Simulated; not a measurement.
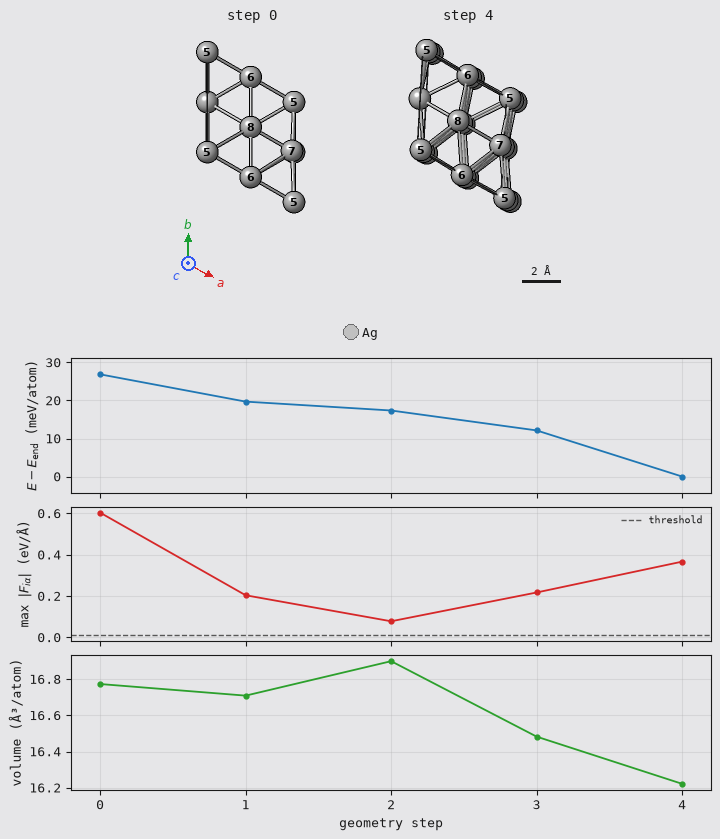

First and last geometry of a relaxation of a crystal of Ag (set up in P1), with the history of the run. The picture is a ball-and-stick view of the cell of the calculation, seen along the c axis.

Method: DFT PBEsol, scalar-relativistic, plane waves, PAW.

Input file:
```yaml
crystal:
  lattice:
    - [3.2251146571, -3.2251146571, 3.2251146571]
    - [-3.2251146571, 3.2251146571, 3.2251146571]
    - [-3.2251146571, -3.2251146571, -3.2251146571]
  atoms:
    - { symbol: Ag, position: [0.0029628166, -4.87372e-05, 0.4991456637] }
    - { symbol: Ag, position: [0.5029628166, -4.87372e-05, 0.4991456637] }
    - { symbol: Ag, position: [0.0029628166, 0.4999512628, 0.4991456637] }
    - { symbol: Ag, position: [0.5029628166, 0.4999512628, 0.4991456637] }
    - { symbol: Ag, position: [0.0029628166, -4.87372e-05, -0.0008543363] }
    - { symbol: Ag, position: [0.5029628166, -4.87372e-05, -0.0008543363] }
    - { symbol: Ag, position: [-0.0207397165, 0.5003411605, 0.0059803543] }
    - { symbol: Ag, position: [0.5029628166, 0.4999512628, -0.0008543363] }
basis:
  ecutwfc: 420
kpoints:
  mp_grid: { grid: [8, 8, 8] }
hamiltonian:
  xc: pbesol
scf:
  occupations: { method: gaussian, width: 0.15 }
output:
  forces: true
  stress: true
  eigenvalues: true
relax:
  adjacent_minimum: "off"
  f_tol: 0.01
  max_steps: 80
  cell: { stress_tol: 0.1 }
```

Run as
```bash
dft run input.yaml --threads 2 --pin off --max-ram 5120MiB --backend cpu --events-out ev --progress --plain --runs-dir out
```

Did the run converge, and what did it change?

The run was cut off at its time limit before the relaxation converged, so the last structure is only a point on the way. The largest moves relative to the cell, 0.40 Å, are those of Ag4 and Ag8. Ag8 goes along [−1 0 1]. The volume changes by −3.3 %, with a 5.586 → 5.541 Å (−0.8 %), b 5.586 → 5.524 Å (−1.1 %), c 5.586 → 5.599 Å (+0.2 %), α 109.5° → 106.1°, β 109.5° → 117.0°, γ 109.5° → 105.8°. Among the contacts that change: Ag2–Ag8 3.225 → 2.822 Å, Ag5–Ag8 3.225 → 2.825 Å, Ag1–Ag4 3.225 → 2.846 Å, Ag4–Ag6 3.225 → 2.855 Å. Within 0.06 Å the space group is Cm at the start and Cm at the end; at a tighter tolerance it can be lower. The energy falls by 26.9 meV per atom in 4 geometry steps. Largest force component: 0.6 eV/Å at the start, 0.37 eV/Å at the end. Pressure: 0.38 GPa at the start and 4.14 GPa at the end.

The PBEsol cell relaxation behind this (8 atoms in its input) was stopped at its time limit after 17 min of wall time on 2 threads of Arm Neoverse V2, with a peak memory of 2.2 GiB. The host was shared, so the time is rough. The program was a development build.
